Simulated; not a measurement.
A series of calculations on TiNb

### Relaxation

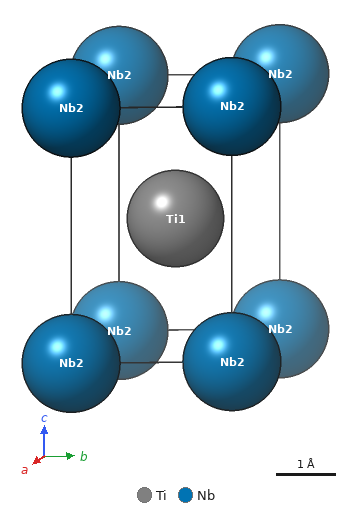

This is the input geometry for a relaxation of crystalline TiNb (set up in Cmmm). Style: spheres-only. Shown: the cell of the calculation, slightly off an axis.

Case: relaxed at 15 GPa.

Level of theory: DFT PBEsol, scalar-relativistic, plane waves, PAW.

Input
```yaml
crystal:
  lattice:
    - [1.562830807, -2.2376695183, 0.0]
    - [1.562830807, 2.2376695183, 0.0]
    - [0.0, 0.0, 4.4294666105]
  atoms:
    - { symbol: Ti, position: [0.5, 0.5, 0.5] }
    - { symbol: Nb, position: [0.0, 0.0, 0.0] }
basis:
  ecutwfc: 420
kpoints:
  mp_grid: { grid: [16, 16, 10] }
hamiltonian:
  xc: pbesol
scf:
  occupations: { method: gaussian, width: 0.1 }
output:
  forces: true
  stress: true
  eigenvalues: true
relax:
  adjacent_minimum: "off"
  f_tol: 0.008
  max_steps: 50
  cell: { stress_tol: 0.08, p_target: 15.0 }
```

> Where does the relaxation end?

After 4 accepted moves (5 points after the start) the energy has fallen by 4.0 meV per cell of the calculation. With the target pressure of 15 GPa, the enthalpy E + pV changes by −0.3 meV per cell of the calculation. All forces vanish by symmetry, so only the cell relaxes. Pressure: 15.31 GPa at the start and 15.00 GPa at the end. At 1 point the geometry stayed and the basis and grid were re-selected for the new cell (energy shift of less than 0.05 meV per cell of the calculation at most each time). The atoms keep their places relative to the cell (all moves are under 0.005 Å). The drawn cell changes as follows: a = b 2.729 → 2.738 Å (+0.3 %), c 4.429 → 4.413 Å (−0.4 %), γ 110.1° → 110.3°; the volume changes by +0.1 %. Some distances before and after: Nb2–Nb2 2.729 → 2.738 Å, Ti1–Ti1 2.729 → 2.738 Å, Ti1–Nb2 2.711 → 2.705 Å. The space group stays Cmmm (No. 65). The run took about 40 core-seconds on a shared host.

### Relaxation

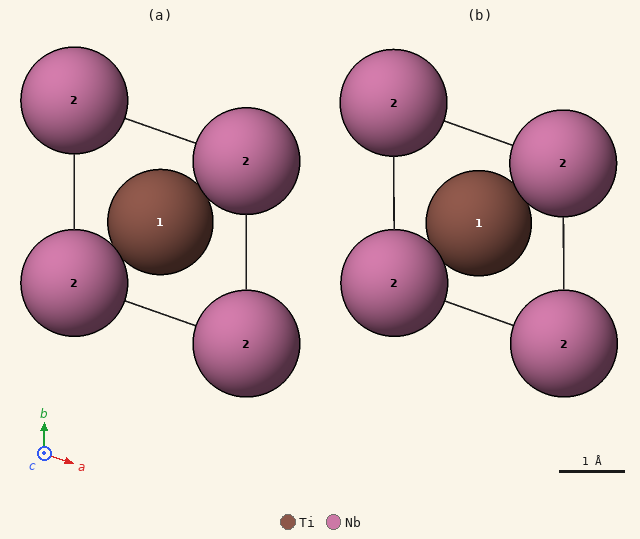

The structure of solid TiNb (set up in Cmmm) before (left) and after (right) a relaxation, at one scale.

A spheres-only model of the cell of the calculation, seen along the c axis.

Method: DFT PBEsol, scalar-relativistic, plane waves, PAW. Set-up: plane-wave cutoff 420 eV; k-point mesh 16 × 16 × 10; occupations gaussian; smearing width 0.1 eV; no spin polarisation; cell and atoms relaxed; force threshold 0.005 eV/Å; at most 80 steps.

Question: What changed between the two?

Answer: No atom moves by more than 0.005 Å relative to the cell. The volume changes by −4.2 %, with a = b 2.840 → 2.803 Å (−1.3 %), c 4.646 → 4.582 Å (−1.4 %), γ 109.4° → 109.9°. Near-neighbour distances that change, for instance: Nb2–Nb2 3.282 → 3.220 Å, Ti1–Nb2 2.844 → 2.800 Å, Nb2–Nb2 (another image) 2.840 → 2.803 Å, Ti1–Ti1 2.840 → 2.803 Å. The space group stays Cmmm (No. 65). Over 4 accepted moves (6 points after the start) the energy falls by 14.2 meV per atom. All forces vanish by symmetry, so only the cell relaxes. The pressure goes from −5.86 to 0.00 GPa. The line search rejected the trial step at point 1 of the run, counted from 0. The SCF was repeated once at an unchanged geometry on a basis and grid sized afresh for the cell, which shifted the energy by 0.1 meV per atom at most. The run took about 60 core-seconds on a shared host.

### Series

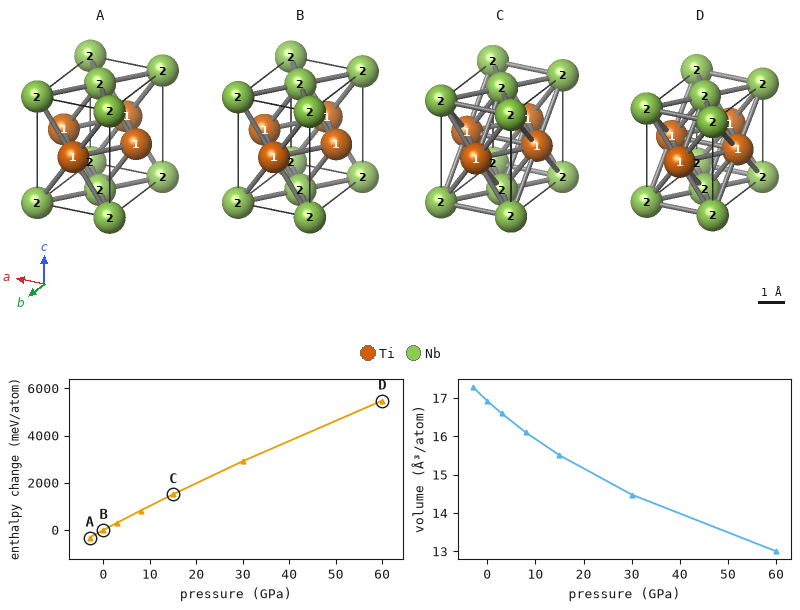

Members of a series of calculations on crystalline TiNb (set up in Cmmm), marked on the first curve. Style: ball-and-stick. Shown: the conventional cell (2 times the calculation's cell), from a free direction. Lengths and directions refer to the drawn axes.

Theory: DFT PBEsol, scalar-relativistic, plane waves, PAW. Settings: plane-wave cutoff 420 eV; k-point mesh 16 × 16 × 10; occupations gaussian; smearing width 0.1 eV; no spin polarisation.

Q: How does the crystal respond to pressure?

A: The structure is relaxed at several pressures. A (pressure −3.0 GPa): enthalpy change −320 meV/atom, volume 17.29 Å³ per atom. B (pressure 0.0 GPa): enthalpy change 0.0 meV/atom, volume 16.93 Å³ per atom. C (pressure 15.0 GPa): enthalpy change 1514 meV/atom, volume 15.51 Å³ per atom. D (pressure 60.0 GPa): enthalpy change 5481 meV/atom, volume 13.01 Å³ per atom. The rest compares A with D. The volume changes by −24.8 %, with a 3.243 → 2.957 Å (−8.8 %), b 4.618 → 4.347 Å (−5.9 %), c 4.617 → 4.047 Å (−12.4 %). Some distances before and after: Nb–Ti 2.821 → 2.506 Å, Nb–Ti 3.265 → 2.969 Å, Ti–Ti 3.243 → 2.957 Å.
